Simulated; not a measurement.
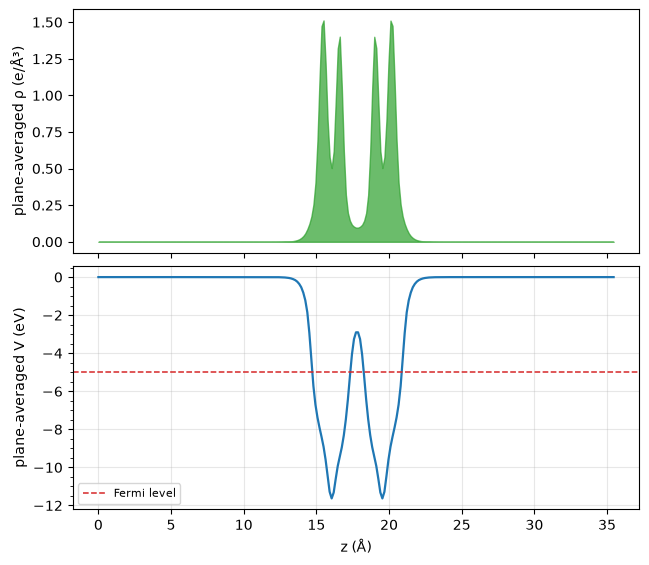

Figure 1: GaSe (slab). Plane average of the electrostatic potential (local pseudopotential plus Hartree) felt by an electron and of the valence electron density across the slab.

Changed on purpose from its base cell (strain along x +0.050, atoms relaxed).

Method: DFT PBE+D3(BJ), scalar-relativistic, plane waves, PAW.

In a PAW calculation such maps are meaningful between the atoms, not at the nuclei.

How far above the Fermi level of the calculation is the vacuum level?

Answer. 5.0 eV. The slab has a gap, so where the Fermi level lies in it, or at its edge, is a convention, and this isn't a work function in the metallic sense.

What are the slab's thickness and the vacuum gap?

Answer. The outermost nuclei are 4.7 Å apart, in 4 atomic planes; the rest of the cell's height, 30.9 Å, is vacuum.

Cost: the PBE+D3(BJ) relaxation behind this (4 atoms in its input) took 6 min of wall time on 2 threads of Intel Xeon at 2.5 GHz (Skylake/Cascade Lake), with a peak memory of 0.99 GiB. The host was shared, so the time is rough. The program was a development build.
